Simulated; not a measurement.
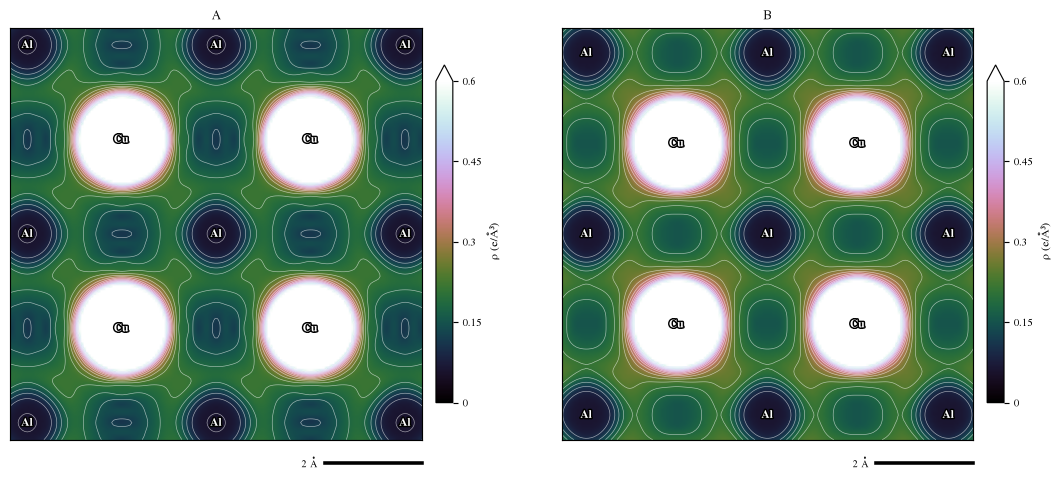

Al3Cu. The valence charge density (pseudo) of two cells that differ in size, on the (010) plane of each (indices in the axes of the calculation cell), at one length scale and on one colour scale: A has 14.7 Å³ an atom and B 12.9.

All numbers below come from an electronic-structure code, DFT r2SCAN, scalar-relativistic, plane waves, PAW.

The density is the valence pseudo-density of a PAW calculation; it isn't the true density close to the nuclei.

Question: What does the compression do to the bonding and the properties?

Answer: From the larger cell to the smaller, the shortest Al–Cu contact goes from 2.75 to 2.64 Å, and the density at its midpoint from 0.22 to 0.27 e/Å³; the pressure goes from 0.0 to 18 GPa.

Cost: of two timed runs behind this (r2SCAN single point), the shorter took 6.1 s of wall time and the longer 2.2 min, on one thread of AMD EPYC 7571 or Intel Xeon 6975P-C (Granite Rapids). Shared hosts; development build.
